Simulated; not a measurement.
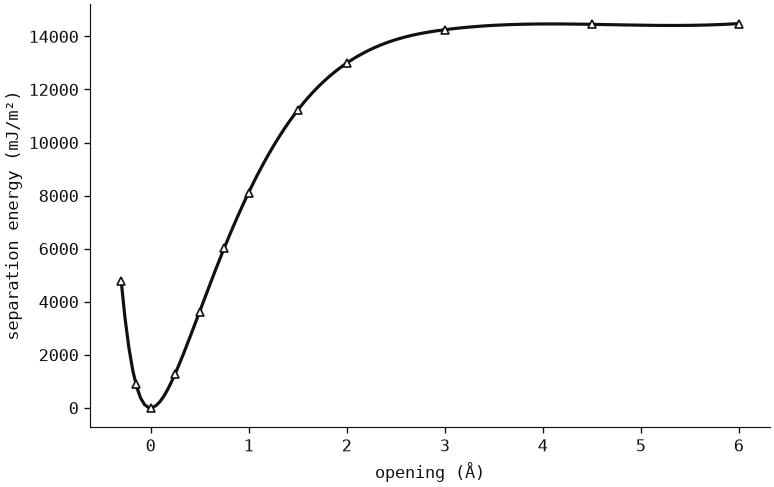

The plot gives the computed separation energy against opening for BN, space group P6_3mc (No. 186).

Structure:
```
CELL_PARAMETERS angstrom
-2.54101 0.00000 0.00000
-1.27051 -2.20058 0.00000
0.00000 0.00000 12.60989
ATOMIC_POSITIONS crystal
B 0.66667 0.66667 0.06244
B 0.66667 0.66667 0.39578
B 0.66667 0.66667 0.72911
B 0.33333 0.33333 0.89578
B 0.33333 0.33333 0.22911
B 0.33333 0.33333 0.56244
N 0.66667 0.66667 0.93762
N 0.66667 0.66667 0.27096
N 0.66667 0.66667 0.60429
N 0.33333 0.33333 0.77096
N 0.33333 0.33333 0.10429
N 0.33333 0.33333 0.43762
```

Computed with an electronic-structure code: rigid opening of a crystal across a plane by lengthening cell vector c along the normal, one cut a cell, unrelaxed, by plane-wave density functional theory with PAW datasets, free energies less that of the undisturbed cell; scalar-relativistic. Level: PBEsol, no spin polarisation.

- wave cutoff: 420 eV
- k mesh: 10×10×2
- occupations: Gaussian
- smearing width: 0.05 eV
- k shift: (0, 0, 0) (mesh steps)
- start: relaxed
- height of the cut: 0 (fraction of cell vector c)

From this curve and the settings, what does the calculation give for the traction and gap on the k mesh at the same points?

The traction goes from −415 GPa at opening −0.30 Å to 0 GPa at 6.00 Å, not monotonically, with a high of 98 GPa at 0.50 Å. The gap on the k mesh is closed at 4 of the 12 points and is largest, 5.164 eV, at 0.00 Å.

```csv
opening (Å),traction (GPa),gap on the k mesh (eV)
-0.30,-415,4.668
-0.15,-135,4.985
0.00,0,5.164
0.25,84,4.951
0.50,98,3.775
0.75,91,2.312
1.00,77,1.255
1.50,48,0.074
2.00,25,0.000
3.00,4,0.000
4.50,0,0.000
6.00,0,0.000
```

Caveats: gap closes along the scan on a mesh chosen for the insulator; no spin polarisation, a magnetic state may lie lower.

Cost: 12 of the runs behind this (PBEsol single point; inputs of 12 atoms) took 1.4 to 6.2 s of wall time each (median 1.9 s), on 2 threads of Intel Xeon 6975P-C (Granite Rapids). Launch command: `dft run input.yaml --threads 2 --pin off --max-ram 5120MiB --backend cpu --events-out ev --progress --plain --runs-dir out`. The hosts were shared with other jobs. The program was a development build.
